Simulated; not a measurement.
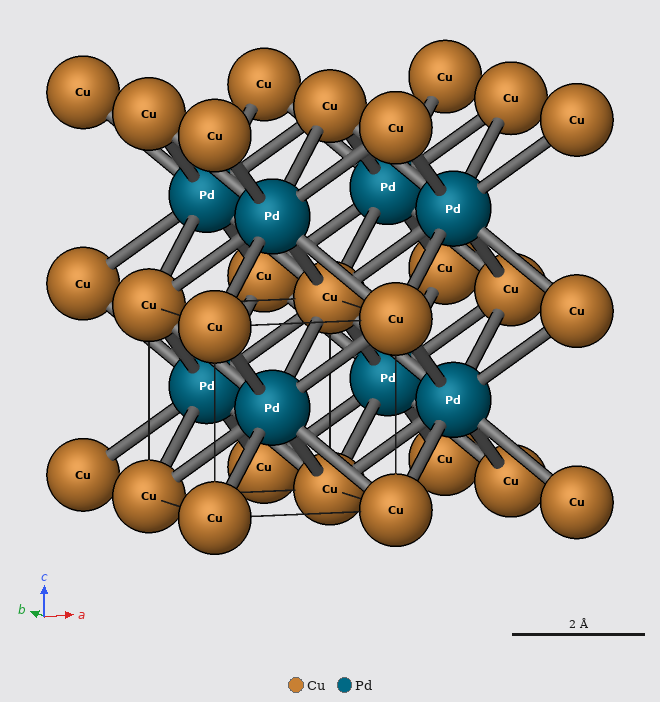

Fig. 1: The input geometry (ball-and-stick view of the cell of the calculation, repeated 2 × 2 × 2, seen slightly off an axis). Near neighbours in the crystal (not all of them lie inside the picture): Cu has 8 Pd at 2.54 Å; Pd has 8 Cu at 2.54 Å.

Run report: CuPd, geometry relaxation

CuPd (Pm-3m, 2 atoms in the cell), computed with DFT LDA, scalar-relativistic, plane waves, PAW, no spin polarisation.

The structure derives from an entry of the Crystallography Open Database.

## Input
```yaml
crystal:
  lattice:
    - [2.9329858555, 0.0, 0.0]
    - [0.0, 2.9329858555, 0.0]
    - [0.0, 0.0, 2.9329858555]
  atoms:
    - { symbol: Cu, position: [0.0, 0.0, 0.0] }
    - { symbol: Pd, position: [0.5, 0.5, 0.5] }
basis:
  ecutwfc: 420
kpoints:
  mp_grid: { grid: [14, 14, 14] }
hamiltonian:
  xc: lda
scf:
  occupations: { method: gaussian, width: 0.1 }
output:
  forces: true
  stress: true
  eigenvalues: true
  write_density: true
  write_potential: true
  elf: true
  volumetric_format: npy
relax:
  adjacent_minimum: "off"
  f_tol: 0.005
  max_steps: 80
  cell: { stress_tol: 0.05 }
```

Run on 1 thread of Arm Neoverse V1, 24 GiB of memory available, shared host.

Command:
```bash
dft run input.yaml --threads 1 --pin off --max-ram 3072MiB --backend cpu --events-out ev --progress --plain --runs-dir out
```

## What the program printed
```
Engine: dft, aarch64-unknown-linux-gnu
Pseudopotentials: kind: paw
Pseudopotential: Cu, paw, valence charge 19, recommended cutoff 420 eV (normal), Cu.paw
Pseudopotential: Pd, paw, valence charge 18, recommended cutoff 420 eV (normal), Pd.paw
Functional definition: SPW92
  exchange = slater_x
  correlation = pw_c
Crystal: 2 atoms, lattice volume = 25.231 Å³
Basis set: ecut = 420 eV, 485 PW (Γ)
Bands: 23, of which v1, the nominal top of the filled ones, is band 19 counted from 1 (18 counted from 0)
Symmetry: 48 space group operations
Space group: Pm-3m (ITA 221), of the structure as read, at distance tolerance 2.9e-5 Å
k-points: 120 of 2744
Non-local potential: Cu, projectors of the file, l = 0: 3, l = 1: 2, l = 2: 3, l = 3: 1
Non-local potential: Pd, projectors of the file, l = 0: 2, l = 1: 2, l = 2: 2, l = 3: 1
PAW form: soft (Blöchl's): semilocal exchange-correlation on the pseudo side does not see the compensation charge
PAW frozen core: Cu, regenerated for the run's functional, and the local potential with it (the file was generated under x = pbe(κ = 0.804, μ = 0.2195149727645171), c = pbe(β = 0.06672455060314922))
PAW frozen core: Pd, regenerated for the run's functional, and the local potential with it (the file was generated under x = pbe(κ = 0.804, μ = 0.2195149727645171), c = pbe(β = 0.06672455060314922))
PAW one-centre angular grid: Cu, 590 points (default); XC on 64 Gauss nodes
PAW one-centre angular grid: Pd, 590 points (default); XC on 64 Gauss nodes
Initial density: superposition of atomic densities (neutral atoms: chi_scale 0, normalization atom), corrected by the library's trained network
Initial wavefunctions: pseudopotential atomic-orbital guess
Functional: x = slater, c = lda
SCF iter   1: F=—  HF=-13400.530704 eV  |F-HF|=—  |Δ(HF+E_count)|=         —  Δρ=1.64e-2  dr2=3.56e-2  ethr=1.77e-3  ⟨swp⟩=5.4  Hψ=11502  notcnv=0
preconditioner: auto → none  [metal: Δε(μ)=0.019 eV  Ē_g=11.003 eV  σ=0.100 eV  W_gap=0.11  n_scr=6 (ndim 8)  ℏωp=33.9 eV  f_vac=0.000  D(μ)=1.60/eV (n_scr^D=18)  sad-step TF]
SCF iter   2: F=—  HF=-13400.522842 eV  |F-HF|=—  |Δ(HF+E_count)|=   7.86e-3  Δρ=5.50e-3  dr2=7.88e-3  ethr=9.62e-5  ⟨swp⟩=2.1  Hψ=5190  notcnv=0  defer=10
SCF iter   3: F=—  HF=-13400.521274 eV  |F-HF|=—  |Δ(HF+E_count)|=   1.57e-3  Δρ=1.39e-3  dr2=2.49e-4  ethr=2.13e-5  ⟨swp⟩=2.4  Hψ=4067  notcnv=0  defer=10
SCF iter   4: F=—  HF=-13400.521221 eV  |F-HF|=—  |Δ(HF+E_count)|=   5.30e-5  Δρ=6.33e-4  dr2=9.16e-5  ethr=6.72e-7  ⟨swp⟩=2.1  Hψ=4288  notcnv=0  defer=10
SCF iter   5: F=—  HF=-13400.521199 eV  |F-HF|=—  |Δ(HF+E_count)|=   2.18e-5  Δρ=1.17e-4  dr2=2.42e-6  ethr=2.48e-7  ⟨swp⟩=1.2  Hψ=2809  notcnv=0  defer=10
SCF iter   6: F=-13400.521199 eV  HF=-13400.521199 eV  |F-HF|=1.20e-8  |Δ(HF+E_count)|=   3.60e-7  Δρ=1.06e-5  dr2=1.75e-8  ethr=2.70e-10  ⟨swp⟩=7.3  Hψ=17447  notcnv=0
SCF 1 converged in 6 iterations: F = -13400.521199 eV  dr2 = 1.75e-8
  greatest PAW one-centre occupation: 1.000 electrons in one spin orbital (limit 2), on the Cu atom at site 0 (counted from 0), in its partial waves of l = 0
relax step   1: F+E_penalty+E_count = -13400.52119871 eV  Δ(F+E_penalty+E_count) = +0.000e0 eV  max|allowed force component| = 1.033e-28 eV/Å  Δτ_max = 0.0000 Å  P = -0.701 GPa  Ω = 25.231 Å³  (6 SCF iters, dr2 threshold 1.00e-7 eV, accepted)
Crystal: 2 atoms, lattice volume = 25.150 Å³
Basis set: ecut = 420 eV, 461 PW (Γ)
Initial density: handed on by an earlier stage of this run
Initial wavefunctions: those handed on with the density
iter 1 solved again at ethr=2.11e-7 eV; its pass at ethr=3.10e-3 eV (dr2=7.79e-5 eV) is discarded
SCF iter   1: F=—  HF=-13400.521449 eV  |F-HF|=—  |Δ(HF+E_count)|=         —  Δρ=6.39e-4  dr2=8.91e-5  ethr=2.11e-7  ⟨swp⟩=2.1  Hψ=12613  notcnv=0
preconditioner: auto → none  [metal: Δε(μ)=0.014 eV  Ē_g=11.091 eV  σ=0.100 eV  W_gap=0.08  n_scr=6 (ndim 8)  ℏωp=33.9 eV  f_vac=0.000  D(μ)=1.50/eV (n_scr^D=18)]
SCF iter   2: F=—  HF=-13400.521427 eV  |F-HF|=—  |Δ(HF+E_count)|=   2.19e-5  Δρ=1.51e-4  dr2=4.99e-6  ethr=2.11e-7  ⟨swp⟩=2.3  Hψ=3637  notcnv=0
SCF iter   3: F=—  HF=-13400.521426 eV  |F-HF|=—  |Δ(HF+E_count)|=   1.70e-6  Δρ=5.61e-5  dr2=5.78e-7  ethr=1.35e-8  ⟨swp⟩=2.4  Hψ=3991  notcnv=0
iter 4 did not close the SCF: its close was put off for the readings that it lacked (scf_convergence_deferred on its scf_iter line)
SCF iter   4: F=-13400.521426 eV  HF=-13400.521426 eV  |F-HF|=1.65e-8  |Δ(HF+E_count)|=   1.71e-7  Δρ=1.16e-5  dr2=2.61e-8  ethr=1.56e-9  ⟨swp⟩=2.7  Hψ=4673  notcnv=0
iter 5 did not close the SCF: its close was put off for the readings that it lacked (scf_convergence_deferred on its scf_iter line)
SCF iter   5: F=-13400.521426 eV  HF=-13400.521426 eV  |F-HF|=2.71e-10  |Δ(HF+E_count)|=   1.37e-9  Δρ=1.95e-6  dr2=4.60e-10  ethr=7.06e-11  ⟨swp⟩=1.8  Hψ=3377  notcnv=0
SCF iter   6: F=-13400.521426 eV  HF=-13400.521426 eV  |F-HF|=3.64e-12  |Δ(HF+E_count)|=  4.00e-11  Δρ=1.29e-7  dr2=2.43e-12  ethr=1.24e-12  ⟨swp⟩=4.1  Hψ=13247  notcnv=0
SCF 2 converged in 6 iterations: F = -13400.521426 eV  dr2 = 2.43e-12
relax step   2: F+E_penalty+E_count = -13400.52142557 eV  Δ(F+E_penalty+E_count) = -2.269e-4 eV  max|allowed force component| = 3.780e-30 eV/Å  Δτ_max = 0.0000 Å  P = -0.044 GPa  Ω = 25.150 Å³  energy of the carried Pulay correction = +3.776e-5 eV  (6 SCF iters, dr2 threshold 2.00e-7 eV, accepted)
Initial wavefunctions: pseudopotential atomic-orbital guess (no wavefunctions were taken with the density)
iter 1 solved again at ethr=1.60e-8 eV; its pass at ethr=3.10e-3 eV (dr2=5.93e-6 eV) is discarded
SCF iter   1: F=—  HF=-13400.521404 eV  |F-HF|=—  |Δ(HF+E_count)|=         —  Δρ=7.01e-6  dr2=2.61e-9  ethr=1.60e-8  ⟨swp⟩=3.3  Hψ=18715  notcnv=0
preconditioner: auto → none  [metal: Δε(μ)=0.014 eV  Ē_g=11.094 eV  σ=0.100 eV  W_gap=0.08  n_scr=6 (ndim 8)  ℏωp=33.9 eV  f_vac=0.000  D(μ)=1.50/eV (n_scr^D=18)]
SCF iter   2: F=—  HF=-13400.521394 eV  |F-HF|=—  |Δ(HF+E_count)|=   9.61e-6  Δρ=2.49e-6  dr2=5.52e-10  ethr=7.06e-12  ⟨swp⟩=2.3  Hψ=5026  notcnv=0
SCF iter   3: F=—  HF=-13400.521394 eV  |F-HF|=—  |Δ(HF+E_count)|=  1.46e-10  Δρ=1.41e-6  dr2=6.77e-11  ethr=1.49e-12  ⟨swp⟩=2.0  Hψ=3819  notcnv=0
iter 4 did not close the SCF: its close was put off for the readings that it lacked (scf_convergence_deferred on its scf_iter line)
SCF iter   4: F=-13400.521394 eV  HF=-13400.521394 eV  |F-HF|=3.64e-12  |Δ(HF+E_count)|=  1.09e-11  Δρ=4.01e-7  dr2=8.01e-12  ethr=1.00e-12  ⟨swp⟩=1.0  Hψ=2760  notcnv=0
iter 5 did not close the SCF: its close was put off for the readings that it lacked (scf_convergence_deferred on its scf_iter line)
SCF iter   5: F=-13400.521394 eV  HF=-13400.521394 eV  |F-HF|=3.64e-12  |Δ(HF+E_count)|=  1.82e-12  Δρ=1.10e-7  dr2=1.44e-12  ethr=1.00e-12  ⟨swp⟩=1.0  Hψ=2760  notcnv=0
iter 6 did not close the SCF: its close was put off for the readings that it lacked (scf_convergence_deferred on its scf_iter line)
SCF iter   6: F=-13400.521394 eV  HF=-13400.521394 eV  |F-HF|=1.82e-12  |Δ(HF+E_count)|=  1.82e-12  Δρ=4.50e-8  dr2=3.07e-13  ethr=1.00e-12  ⟨swp⟩=1.0  Hψ=2760  notcnv=0
iter 7 did not close the SCF: its close was put off for the readings that it lacked (scf_convergence_deferred on its scf_iter line)
SCF iter   7: F=-13400.521394 eV  HF=-13400.521394 eV  |F-HF|=3.64e-12  |Δ(HF+E_count)|=    0.00e0  Δρ=2.71e-9  dr2=1.13e-15  ethr=1.00e-12  ⟨swp⟩=1.0  Hψ=2760  notcnv=0
SCF iter   8: F=-13400.521394 eV  HF=-13400.521394 eV  |F-HF|=0.00e0  |Δ(HF+E_count)|=    0.00e0  Δρ=8.91e-10  dr2=1.26e-16  ethr=1.00e-12  ⟨swp⟩=2.2  Hψ=7759  notcnv=0
SCF 3 converged in 8 iterations: F = -13400.521394 eV  dr2 = 1.26e-16
relax step   3: F+E_penalty+E_count = -13400.52139448 eV  Δ(F+E_penalty+E_count) = +3.110e-5 eV  max|allowed force component| = 3.747e-30 eV/Å  Δτ_max = 0.0000 Å  P = -0.044 GPa  Ω = 25.150 Å³  stress off target by 4.42e-2 GPa  SCF on the basis re-selected at this cell (its energy is not comparable with the rows above)  (8 SCF iters)
```

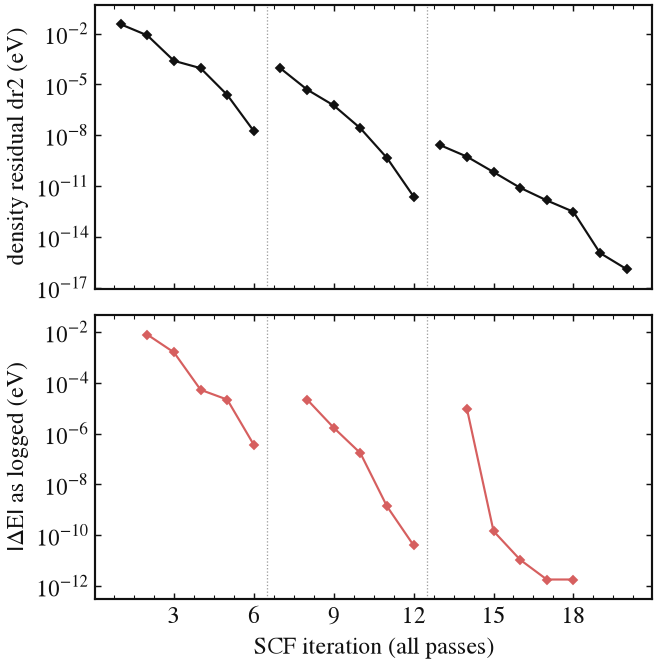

Fig. 2: Convergence of the self-consistent field: density residual dr2 and size of the energy change against the SCF iteration. The dotted lines part the SCF passes of the relaxation: geometry steps, rejected trials and re-solves on a re-selected basis. The passes take 6, 6 and 8 iterations.

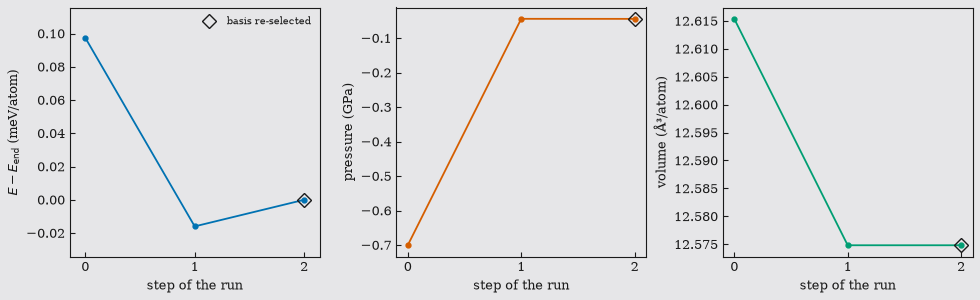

Fig. 3: Progress of the relaxation, step by step (the first geometry is step 0 here and step 1 in the log). No atom moves by more than 0.005 Å relative to the cell. The volume changes by −0.3 %, with a = b = c 2.933 → 2.930 Å (−0.1 %). The space group stays Pm-3m (No. 221). The energy falls by 0.1 meV per atom in 1 geometry step. All forces vanish by symmetry, so only the cell relaxes. Pressure: −0.70 GPa at the start and −0.04 GPa at the end. A last SCF at the same geometry on a re-selected plane-wave basis shifts the energy by +0.0 meV per atom.

```
basis re-selected at this cell: Δ(F+E_penalty+E_count) = +3.110e-5 eV, ΔP = -0.000 GPa vs the last step (what re-selecting the basis moved, of the pressure what is left beyond the Pulay correction that the steps carried, after the strain that the cell walked since its last selection, with what the two solves' SCF thresholds leave and, on support functions, any second-order correction that the steps lacked; it is no measure of the basis error at this ecutwfc). This SCF's stress stands 4.42e-2 GPa from its target on what of the cell is left free (relax.cell.stress_tol is 5.00e-2 GPa) and its largest allowed force component is 3.75e-30 eV/Å (relax.f_tol is 5.00e-3 eV/Å): within both
SCF converged after 8 iterations
Free energy (F): -13400.521394 eV
Harris-Foulkes:  -13400.521394 eV  (|F-HF|=0.00e0)
Internal energy: -13400.513910 eV  (E = F + TS)
E sigma→0 (E₀):  -13400.517652 eV
Entropy (-TS):   -0.007484 eV (-3.742 meV/atom)
Fermi energy:    19.003051 eV
--- Per-component energies (eV) ---
  E_band       = -449.082497
  E_kinetic    = 816.701584
  E_local      = -5705.196824  (includes V_loc(G=0)·N_el)
  E_nonlocal   = 618.323062
  E_hartree    = 2467.441279
  E_xc         = -257.895427
  E_vxc        = -328.356114  (∫ρ·V_xc dr)
  E_paw        = -5216.969716  (= ΣΔE_a)
  E_vpaw       = -785.437187  (= ΣTr[D̂ρ^β])
  E_aug_tail   = 0.000422  (compensation charges beyond the density's cutoff)
  E_ewald      = -6124.048684
  E_core_change = 1.130394  (= ΣΔE_core)
  E_smearing   = -0.007484  (= −TS)
  E_closure    = 0.000000  (closes the sum)
  Σ components = -13400.521394   (vs F -13400.521394, Δ=0.00e0)
--- Forces (eV/Å), atoms counted from 1 ---
  atom   1  Cu     0.00000000    -0.00000000     0.00000000
  atom   2  Pd    -0.00000000    -0.00000000    -0.00000000
  max |Σ_I F_I| component: 7.23e-30 eV/Å
--- Stress (GPa, compression-positive) ---
       -0.044234      -0.000000       0.000000
       -0.000000      -0.044234      -0.000000
        0.000000      -0.000000      -0.044234
  P = ⅓ Tr σ = -0.0442 GPa (-0.442 kbar)
--- Band table (eV; the first three rows and the last of 120) ---
  k-point 0: bands = ["-92.0041", "-64.7409", "-49.8229", "-49.8229", "-49.8229", "-30.4856", "-30.4856", "-30.4856", "10.7459", "14.0799", "14.0799", "16.3580", "16.3580", "16.3580", "17.8298", "17.8298", "18.9071", "18.9071", "18.9071", "28.1189", "28.1189", "28.1189", "35.6790"]
  k-point 1: bands = ["-92.0040", "-64.7405", "-49.8234", "-49.8228", "-49.8228", "-30.4915", "-30.4852", "-30.4852", "10.8495", "14.1223", "14.1350", "16.3569", "16.3569", "16.3860", "17.7847", "17.8479", "18.8032", "18.8032", "18.8757", "27.5052", "28.3372", "28.3372", "35.5839"]
  k-point 2: bands = ["-92.0040", "-64.7394", "-49.8249", "-49.8227", "-49.8227", "-30.5079", "-30.4840", "-30.4840", "11.1546", "14.2474", "14.2896", "16.3568", "16.3568", "16.4685", "17.6515", "17.9000", "18.5252", "18.5252", "18.7838", "26.1100", "28.9571", "28.9571", "35.3219"]
  k-point 119: bands = ["-92.0023", "-64.7171", "-49.8320", "-49.8320", "-49.8320", "-30.5797", "-30.5797", "-30.5797", "14.7899", "14.7899", "14.7899", "16.1354", "16.1354", "16.1354", "17.6875", "17.6875", "18.8477", "18.8477", "25.5548", "27.2211", "27.2211", "27.2211", "28.7525"]
--- Relaxed structure (2 steps of the walk, 2 accepted, 1 SCFs on fresh bases) ---
  F+E_penalty+E_count = -13400.52139448 eV   max|allowed force component| = 3.747e-30 eV/Å   (the final SCF, on the basis selected at the relaxed cell)
  cell:  # Å, volume = 25.1496 Å³
    - [2.9298401452896847, 4.012354050806741e-35, 0.0]
    - [4.012354050806741e-35, 2.9298401452896847, 0.0]
    - [3.209883240645393e-35, 0.0, 2.9298401452896847]
  atoms:
    - { symbol: Cu, position: [-1.0123274178186666e-34, -1.9152140337109912e-35, -2.736020048158559e-36] }
    - { symbol: Pd, position: [0.5, 0.5, 0.5] }
```

## Trajectory as extended XYZ (Å, eV, eV/Å), 3 frames, from step=1 to step=3
```
2
Lattice="2.9330 0.0000 0.0000 0.0000 2.9330 0.0000 0.0000 0.0000 2.9330" Properties=species:S:1:pos:R:3:forces:R:3 step=1 energy=-13400.52120 pressure_GPa=-0.70
Cu    0.0000    0.0000    0.0000    0.0000   0.0000   0.0000
Pd    1.4665    1.4665    1.4665    0.0000   0.0000   0.0000
2
Lattice="2.9298 0.0000 0.0000 0.0000 2.9298 0.0000 0.0000 0.0000 2.9298" Properties=species:S:1:pos:R:3:forces:R:3 step=2 energy=-13400.52143 pressure_GPa=-0.04
Cu    0.0000    0.0000    0.0000    0.0000   0.0000   0.0000
Pd    1.4649    1.4649    1.4649    0.0000   0.0000   0.0000
2
Lattice="2.9298 0.0000 0.0000 0.0000 2.9298 0.0000 0.0000 0.0000 2.9298" Properties=species:S:1:pos:R:3:forces:R:3 step=3 energy=-13400.52139 pressure_GPa=-0.04
Cu    0.0000    0.0000    0.0000    0.0000   0.0000   0.0000
Pd    1.4649    1.4649    1.4649    0.0000   0.0000   0.0000
```

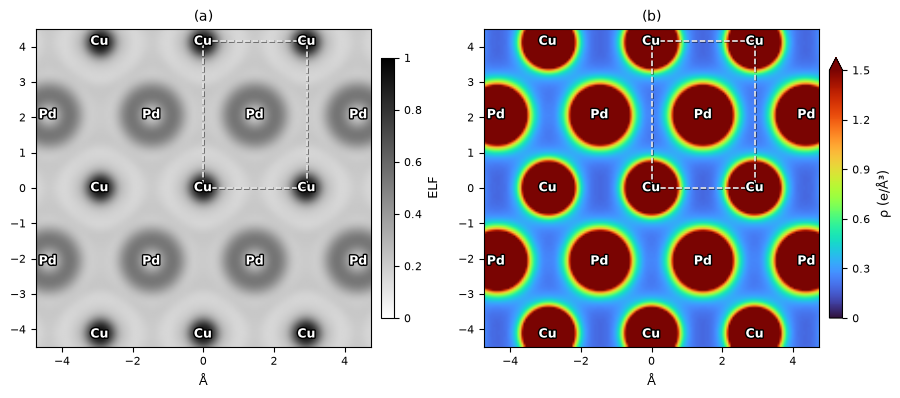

Fig. 4: (a) ELF; (b) valence charge density (pseudo) on the (101) plane of the conventional cell. The section cuts through Cu and Pd sites. Cu–Pd (2.54 Å): ρ at the midpoint is about 0.35 e/Å³; the ELF is about 0.20 at the midpoint (no localised pair between them). Away from the nuclei the density in this plane falls to 0.19 e/Å³ at its lowest. The strong features right at Cu and Pd lie inside the PAW spheres (semicore, d or f shells) and say nothing about bonding. In a PAW calculation such maps are meaningful between the atoms, not at the nuclei.

## Summary

| quantity | value |
| --- | --- |
| outcome | converged |
| space group (tolerance 0.01 Å) | Pm-3m (221) |
| electrons treated | 37 |
| free energy | −13400.5214 eV |
| Fermi energy | 19.003 eV |
| gap on the k-point mesh | none (metallic) |
| pressure | −0.04 GPa |
| final volume | 25.15 Å³ |
| largest force (length of the vector) at the end | under 0.001 eV/Å |
| final cell | a = 2.930 Å, b = 2.930 Å, c = 2.930 Å, α = 90.00°, β = 90.00°, γ = 90.00° |
| wall time | 12 s |
| peak memory | 0.35 GiB |
